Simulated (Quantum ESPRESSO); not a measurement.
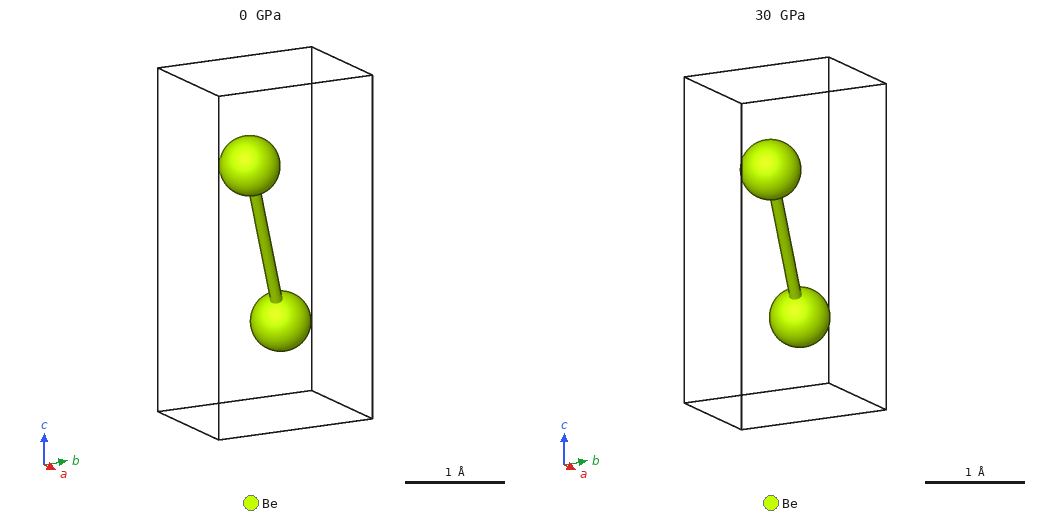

Be, hexagonal close-packed (Mg type), space group P6₃/mmc (No. 194), relaxed (cell and atoms) under a series of hydrostatic pressures; the conventional cell is drawn at the lowest and the highest, to one scale (sticks follow a distance rule). The start was a structure as deposited in the Crystallography Open Database.

Alike in all runs: Quantum ESPRESSO 7.5; functional LDA; potentials SSSP 1.3 efficiency PBE; cutoff 857 eV; k mesh 13 × 13 × 8 on the run's cell of 2 atoms; occupations fermi-dirac, width 0.05 eV; no spin polarisation; no spin-orbit coupling.

| pressure (GPa) | volume (Å³/atom) | a (Å) | c (Å) |
| --- | --- | --- | --- |
| 0.0 | 7.638 | 2.241 | 3.513 |
| 2.0 | 7.524 | 2.229 | 3.497 |
| 5.0 | 7.364 | 2.212 | 3.475 |
| 10.0 | ? | ? | ? |
| 20.0 | 6.737 | 2.145 | 3.383 |
| 30.0 | 6.420 | 2.109 | 3.333 |

> What equation of state do the given rows imply, and what volume does it predict for the missing row?

The fit gives V0 = 7.64 Å³/atom, B0 = 129 GPa and B0′ = 3.4, which puts the volume at 10.0 GPa at 7.13 Å³/atom. The run gave volume 7.129 Å³/atom; a 2.187 Å; c 3.441 Å.

> Which axis yields most up to 30 GPa?

The a axis: a −5.9 %, c −5.1 %, against −15.9 % in volume.

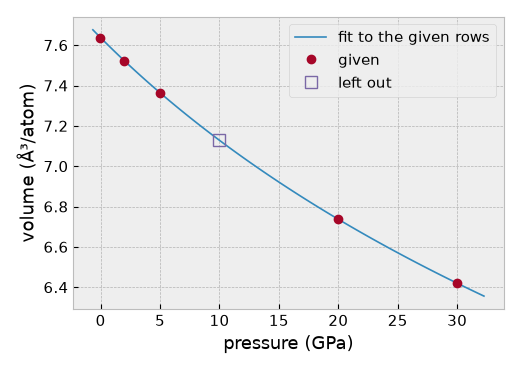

Volume against pressure, with the fit. The structure was kept in its own symmetry, so a change to another phase within this range wouldn't be seen.

Caveat: the potentials were made for another functional, which shifts forces and pressure.

Run times: 6 timed runs behind this (LDA cell relaxation; inputs of 2 atoms) took 40 to 46 s of wall time each (median 42 s), on one thread of Arm Neoverse V2. Launch command: `OMP_NUM_THREADS=1 pw.x -in pw.in > pw.out`. The hosts were shared with other jobs, which can slow a run.
